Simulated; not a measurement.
**Geometry relaxation, with input and output: GaSi15O32 (part 1 of 3)**

GaSi15O32 (defect cell, 48 atoms in the cell), computed with DFT PBE, scalar-relativistic, plane waves, PAW, spin-polarised.

The structure derives from an entry of the Crystallography Open Database.

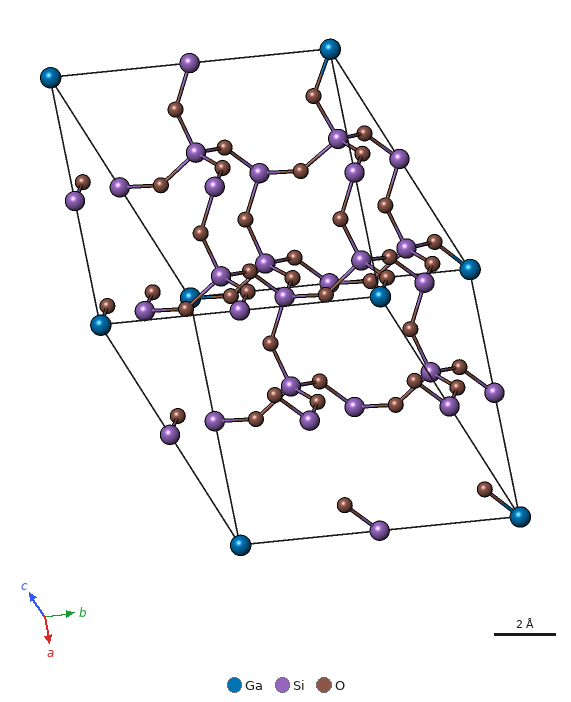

*The structure as given in the input (ball-and-stick view of the cell of the calculation, seen at an oblique angle). An atom can appear more than once, as a periodic image.*

Near neighbours in the periodic cell (some may lie outside the picture): Ga has 4 O at 1.60 to 1.67 Å; Si has 4 O at 1.57 to 1.67 Å; O has 2 Si at 1.57 to 1.67 Å; O has 1 Ga at 1.60 to 1.67 Å and 1 Si at 1.60 to 1.67 Å.

Summary

```json
{"quantity": "outcome", "value": "converged"}
{"quantity": "electrons treated", "value": "265"}
{"quantity": "free energy", "value": "−31526.2727 eV"}
{"quantity": "Fermi energy", "value": "1.428 eV"}
{"quantity": "net moment of the cell", "value": "1.00 μB"}
{"quantity": "integrated absolute moment", "value": "1.07 μB"}
{"quantity": "final volume", "value": "675.25 Å³"}
{"quantity": "largest force (length of the vector) at the end", "value": "0.026 eV/Å"}
{"quantity": "hardware", "value": "4 threads of Arm Neoverse V2, 24 GiB of memory available, shared host"}
{"quantity": "wall time", "value": "5.2 min (CPU time 20 min)"}
{"quantity": "peak memory", "value": "3.4 GiB"}
```

Input file
```yaml
crystal:
  lattice:
    - [9.4962, 0.0, 0.0]
    - [0.0, 9.4962, 0.0]
    - [-4.7481, -4.7481, 7.488]
  atoms:
    - { symbol: Ga, position: [0.0031303533, 0.002938007, 0.0010571894], spin: 0.5 }
    - { symbol: Si, position: [0.0, 0.0, 0.5] }
    - { symbol: Si, position: [0.5, 0.0, 0.5] }
    - { symbol: Si, position: [0.5, 0.0, 0.0] }
    - { symbol: Si, position: [0.0, 0.5, 0.5] }
    - { symbol: Si, position: [0.0, 0.5, 0.0] }
    - { symbol: Si, position: [0.5, 0.5, 0.0] }
    - { symbol: Si, position: [0.5, 0.5, 0.5] }
    - { symbol: Si, position: [0.1232351587, 0.3708115796, 0.2447272902] }
    - { symbol: Si, position: [0.125, 0.375, 0.75] }
    - { symbol: Si, position: [0.625, 0.375, 0.75] }
    - { symbol: Si, position: [0.625, 0.375, 0.25] }
    - { symbol: Si, position: [0.1289453943, 0.883434932, 0.751021107] }
    - { symbol: Si, position: [0.1262963664, 0.8780932594, 0.2511068274] }
    - { symbol: Si, position: [0.625, 0.875, 0.25] }
    - { symbol: Si, position: [0.6223438593, 0.879201464, 0.7540767333] }
    - { symbol: O, position: [0.3125, 0.49919, 0.375] }
    - { symbol: O, position: [0.3125, 0.49919, 0.875] }
    - { symbol: O, position: [0.8125, 0.49919, 0.875] }
    - { symbol: O, position: [0.8125, 0.49919, 0.375] }
    - { symbol: O, position: [0.3125, 0.99919, 0.875] }
    - { symbol: O, position: [0.3125, 0.99919, 0.375] }
    - { symbol: O, position: [0.8125, 0.99919, 0.375] }
    - { symbol: O, position: [0.8117064916, 0.996890856, 0.8738952016], spin: 0.5 }
    - { symbol: O, position: [0.1279820367, 0.1872411994, 0.1257290336], spin: 0.5 }
    - { symbol: O, position: [0.12419, 0.1875, 0.625] }
    - { symbol: O, position: [0.62419, 0.1875, 0.625] }
    - { symbol: O, position: [0.62419, 0.1875, 0.125] }
    - { symbol: O, position: [0.12419, 0.6875, 0.625] }
    - { symbol: O, position: [0.12419, 0.6875, 0.125] }
    - { symbol: O, position: [0.62419, 0.6875, 0.125] }
    - { symbol: O, position: [0.62419, 0.6875, 0.625] }
    - { symbol: O, position: [0.0625, 0.37581, 0.375] }
    - { symbol: O, position: [0.0625, 0.37581, 0.875] }
    - { symbol: O, position: [0.5625, 0.37581, 0.875] }
    - { symbol: O, position: [0.5625, 0.37581, 0.375] }
    - { symbol: O, position: [0.0591500811, 0.8669711696, 0.869217334], spin: 0.5 }
    - { symbol: O, position: [0.0625, 0.87581, 0.375] }
    - { symbol: O, position: [0.5625, 0.87581, 0.375] }
    - { symbol: O, position: [0.5625, 0.87581, 0.875] }
    - { symbol: O, position: [0.00081, 0.4375, 0.125] }
    - { symbol: O, position: [0.00081, 0.4375, 0.625] }
    - { symbol: O, position: [0.50081, 0.4375, 0.625] }
    - { symbol: O, position: [0.50081, 0.4375, 0.125] }
    - { symbol: O, position: [0.00081, 0.9375, 0.625] }
    - { symbol: O, position: [-0.0008276961, 0.9408710586, 0.1298509322], spin: 0.5 }
    - { symbol: O, position: [0.50081, 0.9375, 0.125] }
    - { symbol: O, position: [0.50081, 0.9375, 0.625] }
magnetization:
  spin_polarized: true
basis:
  ecutwfc: 420
  fft_grid_basis: typed
kpoints:
  mp_grid: { grid: [2, 2, 2] }
hamiltonian:
  xc: pbe
  pseudopotentials: { kind: paw }
scf:
  occupations: { method: gaussian, width: 0.05 }
output:
  forces: true
  stress: false
  eigenvalues: false
  bader: false
  write_density: false
  volumetric_format: npy
  populations: true
relax:
  adjacent_minimum: "off"
  max_steps: 30
  f_tol: 0.05
```

Run as:
```bash
dft run input.yaml --threads 4 --pin off --max-ram 10240MiB --backend cpu --events-out ev --progress --plain --runs-dir out
```

Log
```
settings of this run that can trade accuracy for cost: output.eigenvalues: false. Do not mix this run's numbers with those of runs without the same settings; the input reference describes each key
Engine: dft, aarch64-unknown-linux-gnu
Pseudopotentials: kind: paw
Pseudopotential: Ga, paw, valence charge 13, recommended cutoff 420 eV (normal), Ga.paw
Pseudopotential: Si, paw, valence charge 4, recommended cutoff 420 eV (normal), Si.paw
Pseudopotential: O, paw, valence charge 6, recommended cutoff 420 eV (normal), O.paw
Functional definition: PBE
  parameter kappa = 0.804
  parameter beta = 0.06672455060314922
  exchange = pbe_x(kappa = kappa, mu = beta*pi^2/3)
  correlation = pbe_c(beta = beta)
Crystal: 48 atoms, lattice volume = 675.251 Å³
Basis set: ecut = 420 eV, 13185 PW (Γ), exchange–correlation on 128×128×144 points (8 copies of the dense FFT grid, shifted against one another)
Bands: 182, of which v1, the nominal top of the filled ones, is band 133 counted from 1 (132 counted from 0)
Symmetry: 1 space group operations
Space group: P1 (ITA 1), of the structure as read, at distance tolerance 8.8e-5 Å
Magnetic group: BNS 1.1 (UNI 1), of the structure as read, at distance tolerance 8.8e-5 Å
k-points: 8
Non-local potential: Ga, projectors of the file, l = 0: 2, l = 1: 2, l = 2: 3, l = 3: 1
Non-local potential: Si, projectors of the file, l = 0: 2, l = 1: 2, l = 2: 2
Non-local potential: O, projectors of the file, l = 0: 2, l = 1: 2, l = 2: 1
PAW form: soft (Blöchl's): semilocal exchange-correlation on the pseudo side does not see the compensation charge
PAW one-centre angular grid: Ga, 590 points (default); XC on 64 Gauss nodes
PAW one-centre angular grid: Si, 110 points (default); XC on 64 Gauss nodes
PAW one-centre angular grid: O, 110 points (default); XC on 64 Gauss nodes
Initial density: superposition of atomic densities (chi_scale 0.1, normalization cell, long waves kept (reshape's long-wave potential 0.34 eV rms))
Starting moments: Σ|m| = 2.5 μB on 5 of 48 sites
Initial wavefunctions: pseudopotential atomic-orbital guess
Functional: x = pbe(κ = 0.804, μ = 0.2195149727645171), c = pbe(β = 0.06672455060314922)
SCF iter   1: F=—  HF=-31552.715498 eV  |F-HF|=—  |Δ(HF+E_count)|=         —  Δρ=6.88e-2 (↑5.66e-2 ↓6.88e-2)  dr2=9.81e1  dr2_m=1.30e0  M=0.064 μB ∫|m|=0.354 μB  β_m=0.30  ethr=3.10e-3  ⟨swp⟩=6.0  Hψ=12853  notcnv=0  defer=192
preconditioner: auto → Kerker (q_TF=auto, 2.334 Å⁻¹)  [metal: Δε(μ)=0.014 eV  Ē_g=18.366 eV  σ=0.050 eV  W_gap=0.16  n_scr=144 (ndim 8)  ℏωp=23.3 eV  f_vac=0.108  D(μ)=35.68/eV (n_scr^D=338)]
spin=Collinear: Kerker preconditioning applied to the charge; magnetization (m = ρ↑ − ρ↓) channel mixes plain (no charge-response kernel on spin).
SCF iter   2: F=—  HF=-31532.788209 eV  |F-HF|=—  |Δ(HF+E_count)|=    1.99e1  Δρ=3.91e-2 (↑3.06e-2 ↓3.91e-2)  dr2=3.50e1  dr2_m=6.47e-1  M=0.101 μB ∫|m|=0.324 μB  β_m=0.30  ethr=3.10e-3  ⟨swp⟩=3.0  Hψ=5677  notcnv=0  defer=674
SCF iter   3: F=—  HF=-31524.790271 eV  |F-HF|=—  |Δ(HF+E_count)|=    8.00e0  Δρ=1.97e-2 (↑1.72e-2 ↓1.97e-2)  dr2=7.50e0  dr2_m=3.24e-1  M=0.607 μB ∫|m|=0.733 μB  β_m=0.30  ethr=3.10e-3  ⟨swp⟩=3.1  Hψ=4586  notcnv=0  defer=674
SCF iter   4: F=—  HF=-31524.227360 eV  |F-HF|=—  |Δ(HF+E_count)|=   5.63e-1  Δρ=1.30e-2 (↑1.21e-2 ↓1.30e-2)  dr2=4.07e0  dr2_m=1.29e-1  M=0.694 μB ∫|m|=0.776 μB  β_m=0.30  ethr=2.83e-3  ⟨swp⟩=1.1  Hψ=3361  notcnv=0  defer=674
SCF iter   5: F=—  HF=-31523.702668 eV  |F-HF|=—  |Δ(HF+E_count)|=   5.25e-1  Δρ=7.05e-3 (↑4.88e-3 ↓7.05e-3)  dr2=9.78e-1  dr2_m=7.88e-2  M=0.992 μB ∫|m|=1.042 μB  β_m=0.30  ethr=1.54e-3  ⟨swp⟩=3.0  Hψ=4026  notcnv=0  defer=674
SCF iter   6: F=—  HF=-31523.697135 eV  |F-HF|=—  |Δ(HF+E_count)|=   5.53e-3  Δρ=7.54e-3 (↑4.16e-3 ↓7.54e-3)  dr2=9.52e-1  dr2_m=7.15e-2  M=0.996 μB ∫|m|=1.049 μB  β_m=0.30  ethr=3.69e-4  ⟨swp⟩=2.0  Hψ=3470  notcnv=0  defer=674
SCF iter   7: F=—  HF=-31523.698349 eV  |F-HF|=—  |Δ(HF+E_count)|=   1.21e-3  Δρ=3.97e-3 (↑3.48e-3 ↓3.97e-3)  dr2=3.76e-1  dr2_m=2.64e-2  M=1.000 μB ∫|m|=1.049 μB  β_m=0.30  ethr=3.59e-4  ⟨swp⟩=1.3  Hψ=2248  notcnv=0  defer=674
SCF iter   8: F=—  HF=-31523.748654 eV  |F-HF|=—  |Δ(HF+E_count)|=   5.03e-2  Δρ=3.18e-3 (↑2.33e-3 ↓3.18e-3)  dr2=2.18e-1  dr2_m=1.67e-2  M=1.000 μB ∫|m|=1.052 μB  β_m=0.30  ethr=1.42e-4  ⟨swp⟩=2.0  Hψ=2348  notcnv=0  defer=674
Mixer restart at iter 8: flushing history
spin-set hold released at iteration 8 (site moments contracting): the magnetisation degrees of freedom join the quasi-Newton model from the next iteration; the mixer history was flushed
SCF iter   9: F=—  HF=-31523.756777 eV  |F-HF|=—  |Δ(HF+E_count)|=   8.12e-3  Δρ=2.24e-3 (↑1.74e-3 ↓2.24e-3)  dr2=1.62e-1  dr2_m=5.71e-3  M=1.000 μB ∫|m|=1.052 μB  β_m=0.38  ethr=8.24e-5  ⟨swp⟩=1.0  Hψ=2238  notcnv=0  defer=674
SCF iter  10: F=—  HF=-31523.773287 eV  |F-HF|=—  |Δ(HF+E_count)|=   1.65e-2  Δρ=5.31e-3 (↑1.24e-3 ↓5.31e-3)  dr2=3.17e-1  dr2_m=4.43e-2  M=1.000 μB ∫|m|=1.064 μB  β_m=0.15  ethr=6.13e-5  ⟨swp⟩=1.0  Hψ=2868  notcnv=0  defer=674
SCF iter  11: F=—  HF=-31523.771564 eV  |F-HF|=—  |Δ(HF+E_count)|=   1.72e-3  Δρ=1.25e-3 (↑9.66e-4 ↓1.25e-3)  dr2=7.90e-2  dr2_m=2.46e-3  M=1.000 μB ∫|m|=1.057 μB  β_m=0.10  ethr=6.13e-5  ⟨swp⟩=1.0  Hψ=2730  notcnv=0  defer=674
SCF iter  12: F=—  HF=-31523.778802 eV  |F-HF|=—  |Δ(HF+E_count)|=   7.24e-3  Δρ=8.75e-4 (↑6.27e-4 ↓8.75e-4)  dr2=5.40e-2  dr2_m=7.45e-4  M=1.000 μB ∫|m|=1.059 μB  β_m=0.32  ethr=2.98e-5  ⟨swp⟩=1.0  Hψ=2238  notcnv=0  defer=674
SCF iter  13: F=—  HF=-31523.785670 eV  |F-HF|=—  |Δ(HF+E_count)|=   6.87e-3  Δρ=1.26e-3 (↑3.68e-4 ↓1.26e-3)  dr2=3.14e-2  dr2_m=2.06e-3  M=1.000 μB ∫|m|=1.063 μB  β_m=0.42  ethr=2.04e-5  ⟨swp⟩=2.0  Hψ=3593  notcnv=0  defer=674
SCF iter  14: F=—  HF=-31523.783631 eV  |F-HF|=—  |Δ(HF+E_count)|=   2.04e-3  Δρ=1.17e-3 (↑2.00e-4 ↓1.17e-3)  dr2=1.48e-2  dr2_m=2.23e-3  M=1.000 μB ∫|m|=1.062 μB  β_m=0.50  ethr=1.19e-5  ⟨swp⟩=2.0  Hψ=2343  notcnv=0  defer=674
SCF iter  15: F=—  HF=-31523.783058 eV  |F-HF|=—  |Δ(HF+E_count)|=   5.72e-4  Δρ=4.07e-4 (↑1.44e-4 ↓4.07e-4)  dr2=3.71e-3  dr2_m=2.34e-4  M=1.000 μB ∫|m|=1.061 μB  β_m=0.60  ethr=5.59e-6  ⟨swp⟩=1.1  Hψ=2656  notcnv=0  defer=674
SCF iter  16: F=—  HF=-31523.782773 eV  |F-HF|=—  |Δ(HF+E_count)|=   2.85e-4  Δρ=2.31e-4 (↑8.80e-5 ↓2.31e-4)  dr2=1.47e-3  dr2_m=6.75e-5  M=1.000 μB ∫|m|=1.060 μB  β_m=0.67  ethr=1.40e-6  ⟨swp⟩=1.4  Hψ=2544  notcnv=0  defer=674
SCF iter  17: F=—  HF=-31523.782680 eV  |F-HF|=—  |Δ(HF+E_count)|=   9.35e-5  Δρ=5.64e-4 (↑6.58e-5 ↓5.64e-4)  dr2=3.17e-3  dr2_m=4.81e-4  M=1.000 μB ∫|m|=1.060 μB  β_m=0.75  ethr=5.56e-7  ⟨swp⟩=2.1  Hψ=3430  notcnv=0  defer=674  recentre
SCF iter  18: F=—  HF=-31523.782547 eV  |F-HF|=—  |Δ(HF+E_count)|=   1.33e-4  Δρ=2.11e-4 (↑6.21e-5 ↓2.11e-4)  dr2=6.70e-4  dr2_m=5.78e-5  M=1.000 μB ∫|m|=1.060 μB  β_m=0.70  ethr=5.56e-7  ⟨swp⟩=1.8  Hψ=2876  notcnv=0  defer=674
SCF iter  19: F=—  HF=-31523.782493 eV  |F-HF|=—  |Δ(HF+E_count)|=   5.37e-5  Δρ=1.63e-4 (↑3.40e-5 ↓1.63e-4)  dr2=2.76e-4  dr2_m=3.62e-5  M=1.000 μB ∫|m|=1.060 μB  β_m=0.63  ethr=2.53e-7  ⟨swp⟩=2.2  Hψ=3593  notcnv=0  defer=674
SCF iter  20: F=—  HF=-31523.782482 eV  |F-HF|=—  |Δ(HF+E_count)|=   1.10e-5  Δρ=1.08e-4 (↑2.09e-5 ↓1.08e-4)  dr2=1.17e-4  dr2_m=1.72e-5  M=1.000 μB ∫|m|=1.060 μB  β_m=0.67  ethr=1.04e-7  ⟨swp⟩=2.0  Hψ=3404  notcnv=0  defer=674
SCF iter  21: F=—  HF=-31523.782478 eV  |F-HF|=—  |Δ(HF+E_count)|=   4.31e-6  Δρ=7.96e-5 (↑1.39e-5 ↓7.96e-5)  dr2=7.39e-5  dr2_m=9.12e-6  M=1.000 μB ∫|m|=1.060 μB  β_m=0.66  ethr=4.40e-8  ⟨swp⟩=2.0  Hψ=3003  notcnv=0  defer=674
SCF iter  22: F=—  HF=-31523.782477 eV  |F-HF|=—  |Δ(HF+E_count)|=   1.14e-6  Δρ=3.27e-5 (↑8.82e-6 ↓3.27e-5)  dr2=1.48e-5  dr2_m=1.50e-6  M=1.000 μB ∫|m|=1.060 μB  β_m=0.71  ethr=2.36e-8  ⟨swp⟩=3.0  Hψ=6684  notcnv=0
SCF iter  23: F=-31523.782472 eV  HF=-31523.782476 eV  |F-HF|=4.46e-6  |Δ(HF+E_count)|=   6.46e-7  Δρ=1.62e-5 (↑7.33e-6 ↓1.62e-5)  dr2=7.21e-6  dr2_m=2.41e-7  M=1.000 μB ∫|m|=1.060 μB  ethr=5.58e-9  ⟨swp⟩=3.0  Hψ=6506  notcnv=0
SCF 1 converged in 23 iterations: F = -31523.782472 eV  dr2 = 7.21e-6
  greatest PAW one-centre occupation: 0.997 electrons in one spin orbital (limit 2), on the Ga atom at site 0 (counted from 0), in its partial waves of l = 2
relax step   1: F+E_penalty+E_count = -31523.78247160 eV  Δ(F+E_penalty+E_count) = +0.000e0 eV  max|allowed force component| = 5.911e0 eV/Å  Δτ_max = 0.0000 Å  (23 SCF iters, dr2 threshold 6.25e-5 eV, accepted)
Initial density: handed on by an earlier stage of this run
Starting moments: Σ|m| = 2.5 μB on 5 of 48 sites; this step starts from the density that it was given
Initial wavefunctions: those handed on with the density
iter 1 solved again at ethr=2.05e-4 eV; its pass at ethr=3.10e-3 eV (dr2=5.44e-1 eV) is discarded
SCF iter   1: F=—  HF=-31525.452236 eV  |F-HF|=—  |Δ(HF+E_count)|=         —  Δρ=6.97e-3 (↑2.97e-3 ↓6.97e-3)  dr2=5.46e-1  dr2_m=5.69e-2  M=1.000 μB ∫|m|=1.073 μB  β_m=0.30  ethr=2.05e-4  ⟨swp⟩=1.0  Hψ=10003  notcnv=0  defer=674
preconditioner: auto → none  [metal: Δε(μ)=0.013 eV  Ē_g=16.819 eV  σ=0.050 eV  W_gap=0.15  n_scr=144 (ndim 8)  ℏωp=23.3 eV  f_vac=0.209  D(μ)=23.23/eV (n_scr^D=168)]
SCF iter   2: F=—  HF=-31525.641363 eV  |F-HF|=—  |Δ(HF+E_count)|=   1.89e-1  Δρ=1.42e-2 (↑2.61e-3 ↓1.42e-2)  dr2=2.18e0  dr2_m=2.49e-1  M=1.000 μB ∫|m|=1.127 μB  β_m=0.17  ethr=2.05e-4  ⟨swp⟩=3.0  Hψ=4274  notcnv=0  defer=674  recentre
preconditioner: auto → Resta (q_TF=auto, 2.334 Å⁻¹)  ε∞=2.9  [insulator: Δε(μ)=0.126 eV  Ē_g=16.816 eV  σ=0.050 eV  W_gap=0.92  n_scr=144 (ndim 8)  ℏωp=23.3 eV  f_vac=0.209  D(μ)=1.78/eV (n_scr^D=0)  ε∞_Penn≈2.9]
spin=Collinear: Resta preconditioning applied to the charge; magnetization (m = ρ↑ − ρ↓) channel mixes plain (no charge-response kernel on spin).
SCF iter   3: F=—  HF=-31525.411991 eV  |F-HF|=—  |Δ(HF+E_count)|=   2.29e-1  Δρ=5.62e-3 (↑1.99e-3 ↓5.62e-3)  dr2=3.33e-1  dr2_m=4.16e-2  M=1.000 μB ∫|m|=1.073 μB  β_m=0.44  ethr=2.05e-4  ⟨swp⟩=2.0  Hψ=4542  notcnv=0  defer=674
SCF iter   4: F=—  HF=-31525.482704 eV  |F-HF|=—  |Δ(HF+E_count)|=   7.07e-2  Δρ=1.30e-2 (↑1.70e-3 ↓1.30e-2)  dr2=1.74e0  dr2_m=2.39e-1  M=1.000 μB ∫|m|=1.113 μB  β_m=0.34  ethr=1.26e-4  ⟨swp⟩=2.0  Hψ=4127  notcnv=0  defer=674  recentre
SCF iter   5: F=—  HF=-31525.405428 eV  |F-HF|=—  |Δ(HF+E_count)|=   7.73e-2  Δρ=6.29e-3 (↑1.19e-3 ↓6.29e-3)  dr2=3.86e-1  dr2_m=5.42e-2  M=0.999 μB ∫|m|=1.068 μB  β_m=0.28  ethr=1.26e-4  ⟨swp⟩=2.0  Hψ=4028  notcnv=0  defer=674
SCF iter   6: F=—  HF=-31525.390885 eV  |F-HF|=—  |Δ(HF+E_count)|=   1.45e-2  Δρ=3.89e-3 (↑6.71e-4 ↓3.89e-3)  dr2=1.39e-1  dr2_m=2.31e-2  M=1.000 μB ∫|m|=1.065 μB  β_m=0.41  ethr=1.26e-4  ⟨swp⟩=1.1  Hψ=3155  notcnv=0  defer=674
SCF iter   7: F=—  HF=-31525.389206 eV  |F-HF|=—  |Δ(HF+E_count)|=   1.68e-3  Δρ=1.70e-3 (↑3.93e-4 ↓1.70e-3)  dr2=2.94e-2  dr2_m=3.51e-3  M=1.000 μB ∫|m|=1.065 μB  β_m=0.38  ethr=5.24e-5  ⟨swp⟩=1.8  Hψ=2749  notcnv=0  defer=674
SCF iter   8: F=—  HF=-31525.387796 eV  |F-HF|=—  |Δ(HF+E_count)|=   1.41e-3  Δρ=4.59e-4 (↑1.85e-4 ↓4.59e-4)  dr2=3.17e-3  dr2_m=2.83e-4  M=1.000 μB ∫|m|=1.063 μB  β_m=0.40  ethr=1.11e-5  ⟨swp⟩=2.0  Hψ=3181  notcnv=0  defer=674
SCF iter   9: F=—  HF=-31525.388148 eV  |F-HF|=—  |Δ(HF+E_count)|=   3.51e-4  Δρ=1.48e-3 (↑8.25e-5 ↓1.48e-3)  dr2=2.06e-2  dr2_m=3.47e-3  M=1.000 μB ∫|m|=1.063 μB  β_m=0.40  ethr=1.20e-6  ⟨swp⟩=1.2  Hψ=2330  notcnv=0  defer=674
SCF iter  10: F=—  HF=-31525.387767 eV  |F-HF|=—  |Δ(HF+E_count)|=   3.80e-4  Δρ=2.76e-4 (↑3.55e-5 ↓2.76e-4)  dr2=5.87e-4  dr2_m=1.30e-4  M=1.000 μB ∫|m|=1.063 μB  β_m=0.45  ethr=1.20e-6  ⟨swp⟩=1.0  Hψ=2238  notcnv=0  defer=674
SCF iter  11: F=—  HF=-31525.387780 eV  |F-HF|=—  |Δ(HF+E_count)|=   1.32e-5  Δρ=1.53e-4 (↑1.99e-5 ↓1.53e-4)  dr2=2.05e-4  dr2_m=3.61e-5  M=1.000 μB ∫|m|=1.063 μB  β_m=0.41  ethr=2.22e-7  ⟨swp⟩=1.4  Hψ=2337  notcnv=0  defer=674
iter 12 did not close the SCF: its close was put off for a magnetic moment that had not settled (scf_convergence_deferred on its scf_iter line)
SCF iter  12: F=-31525.387765 eV  HF=-31525.387771 eV  |F-HF|=5.82e-6  |Δ(HF+E_count)|=   9.30e-6  Δρ=3.18e-5 (↑9.08e-6 ↓3.18e-5)  dr2=9.44e-6  dr2_m=1.75e-6  M=1.000 μB ∫|m|=1.063 μB  β_m=0.43  ethr=3.77e-8  ⟨swp⟩=2.1  Hψ=6895  notcnv=0
iter 13 did not close the SCF: its close was put off for a magnetic moment that had not settled (scf_convergence_deferred on its scf_iter line)
SCF iter  13: F=-31525.387770 eV  HF=-31525.387772 eV  |F-HF|=1.67e-6  |Δ(HF+E_count)|=   9.23e-7  Δρ=1.89e-5 (↑4.41e-6 ↓1.89e-5)  dr2=2.60e-6  dr2_m=6.27e-7  M=1.000 μB ∫|m|=1.063 μB  β_m=0.50  ethr=3.56e-9  ⟨swp⟩=1.0  Hψ=6055  notcnv=0
SCF iter  14: F=-31525.387772 eV  HF=-31525.387772 eV  |F-HF|=4.40e-7  |Δ(HF+E_count)|=   2.03e-7  Δρ=8.94e-6 (↑2.59e-6 ↓8.94e-6)  dr2=6.53e-7  dr2_m=1.31e-7  M=1.000 μB ∫|m|=1.063 μB  ethr=9.81e-10  ⟨swp⟩=1.0  Hψ=6033  notcnv=0
SCF 2 converged in 14 iterations: F = -31525.387772 eV  dr2 = 6.53e-7
```
